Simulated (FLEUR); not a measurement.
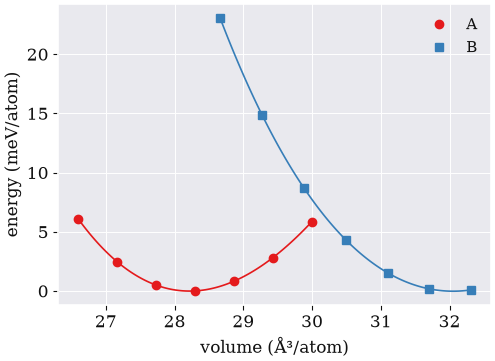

The figure compares two calculations of the energy against volume, each curve from its own zero. The first is for RbCl, space group Pm-3m (No. 221).

The cell holds 2 atoms.

Calculation (FLEUR MaX-R8.1 (later development tree)): all-electron LAPW DFT, no spin polarisation; energies at scaled volumes of the given cell, shape and fractions fixed, counted from the fit's minimum, third-order Birch-Murnaghan fit. Level: PBE.

- k mesh: 7×7×7
- occupations: Fermi–Dirac
- smearing width: 0.05 eV
- potentials: all electron
- program settings: basis FLAPW, kmax 4.1 1/bohr

In the second, Rb is replaced by K on all its sites, which gives KCl in the same structure.

Which of A and B is the second calculation, and what did the change do?

A. The equilibrium volume falls from 32.05 to 28.22 Å³/atom (−12 %) and the bulk modulus rises from 16.6 to 18.8 GPa (+13 %).

V0 and the bulk modulus come from third-order Birch–Murnaghan fits.
